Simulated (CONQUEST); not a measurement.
**Electronic-structure run, with input and output: TiAl**

- system: TiAl (P1, 2 atoms in the cell)
- method: Kohn-Sham DFT of a periodic cell, LDA-VWN, PseudoDojo NC PBEsol, no spin polarisation (CONQUEST 1.3)

The structure derives from a Materials Project entry. It belongs to a series of runs on one base structure; here: atoms moved at random by about 0.1 A.

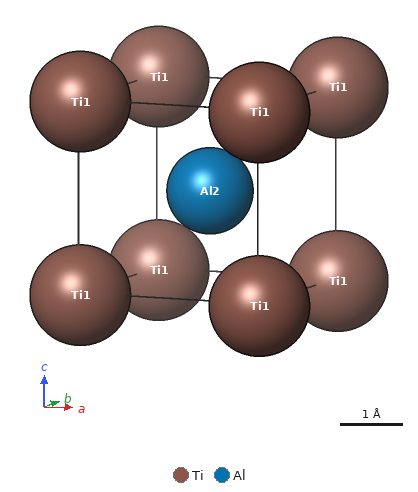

Fig. 1: The input geometry (spheres-only view of the cell of the calculation, seen slightly off an axis; atoms are numbered from 1 in the order of the input).

## The input
```
IO.Title TiAl
IO.Coordinates coords.dat
IO.FractionalAtomicCoords F
IO.Iprint 2
IO.Iprint_init 1
General.NumberOfSpecies 2
General.PseudopotentialType hamann
General.FunctionalType -1007
General.DifferentFunctional T
AtomMove.TypeOfRun static
AtomMove.FullStress T
Grid.GridCutoff 150
DM.SolutionMethod diagon
Diag.MPMesh F
Diag.kT 0.00183747
minE.SCTolerance 1e-6
SC.MaxIters 100
minE.SelfConsistent F
General.LoadRho T
Diag.KspaceLines T
Diag.NumKptLines 6
Diag.NumKpts 8
IO.writeDOS T
%block ChemicalSpeciesLabel
1 47.880 Ti
2 26.980 Al
%endblock
%block Diag.KpointLines
0.000000 0.000000 0.000000
0.000000 0.500000 0.000000
0.000000 0.500000 0.000000
0.500000 0.500000 0.000000
0.500000 0.500000 0.000000
0.000000 0.000000 0.000000
0.000000 0.000000 0.000000
0.500000 0.500000 0.500000
0.500000 0.500000 0.500000
0.000000 0.500000 0.000000
0.500000 0.500000 0.000000
0.500000 0.500000 0.500000
%endblock
```

Hardware: 1 thread of Intel Xeon (Sapphire Rapids), 16 GiB of memory available, shared host.

Launched with:
```bash
Conquest (self-consistent run, then this one in the same folder)
```

## The program's output
```
Simulation cell dimensions:     6.0076 a0 x     6.0076 a0 x     6.0076 a0

      Atomic coordinates (a0)
         Atom         X         Y         Z  Species
            1    0.0552    0.0106    5.9382        1
            2    3.1458    2.8940    2.9711        2
    Using
        This calculation includes non-local pseudopotentials,
         with a maximum core radius of      8.23709393

    Job title: TiAl
    Job to be run: static calculation

    Ground state search:
      Support functions represented with PAO basis
      1:1 PAO to SF mapping
      Non-spin-polarised electrons
      Solving for the K matrix using diagonalisation
      Using Fermi-Dirac smearing

    Integration grid size:     36 x   36 x   36

    Integration grid spacing:  0.167 a0 x 0.167 a0 x 0.167 a0

    Number of species:  2
    --------------------------------------------------------
    |   #  mass (au)  Charge (e)  SF Rad (a0)  NSF  Label  |
    --------------------------------------------------------
    |   1     47.880      12.000        8.511   19  Ti     |
    |   2     26.980       3.000        8.511   13  Al     |
    --------------------------------------------------------

    LibXC version:  6. 2. 2
    Using the LDA functional Slater exchange
    Using the LDA functional Vosko, Wilk & Nusair (VWN5)

           radial cut-off to be used is taken to be max PAO cut-off radius for this species:    8.226919

           greatest ang. mom. for making density from PAOs:  2

           radial cut-off to be used is taken to be max PAO cut-off radius for this species:    8.237094

           greatest ang. mom. for making density from PAOs:  2
    Minimum blocs/proc is      729. Maximum blocs/proc is      729
    set_atom_dens: In set_atomic_density, electrons :      15.000000000000
 matrix_size & matrix_size_padH =           32          32

    Screened ion int: energy:     -46.870000715173 Ha

          Harris-Foulkes Energy            :       -61.610008198094377 Ha
          GroundState Energy (E-(1/2)TS)   :       -61.610315181603134 Ha
          Free Energy (E-TS)               :       -61.610622165111884 Ha
          DFT Total Energy                 :       -61.453377914352757 Ha
          Total number of electrons        :        15.000041731323925
      | Number of electrons      =        15.000042
      |* band energy as 2Tr[K.H] =       -16.110585247935720 Ha
      |  screened ion-ion energy =       -46.870000715173489 Ha
      |  Ha correction           =         0.288796529285567 Ha
      |  XC correction           =         1.081781235729267 Ha
      | GS Energy as E-(1/2)TS   =       -61.610315181603134 Ha
      | Free Energy as E-TS      =       -61.610622165111884 Ha
      |* Harris-Foulkes energy   =       -61.610008198094377 Ha
      |* DFT total energy        =       -61.453377914352757 Ha
      |  estimated accuracy      =        -0.156630283741620 Ha
    get_E_and_F: Change in energy during last step of electronic optimisation:  0.00000E+00

    BIBLIOGRAPHY: Please consider citing the following references in the conquest.bib file

    CONQUEST:         Bowler2002pt, Miyazaki2004, Nakata2020
    Basis:            Bowler2019
    DM:               Bowler:2006xr
    Pseudopotentials: Hamann2013, Bowler2019
    XC references from LibXC:
      P. A. M. Dirac.,  Math. Proc. Cambridge Philos. Soc. 26, 376 (1930)

    Warnings written to file Conquest_warnings; please check
```

## Summary

| quantity | value |
| --- | --- |
| outcome | converged |
| space group (tolerance 0.01 Å) | P1 (1) |
| electrons treated | 15 |
| Fermi energy of the self-consistent step | −7.103 eV |
| gap on the band path | 0.00 eV |
| wall time | 8.7 s |
| peak memory | 0.39 GiB |

## Notes

Further notes kept with the run: read_and_write: Functional in input file differs to pseudopotential but proceeding: -1007 -116133. Points of doubt noted for this run: potential of other functional.
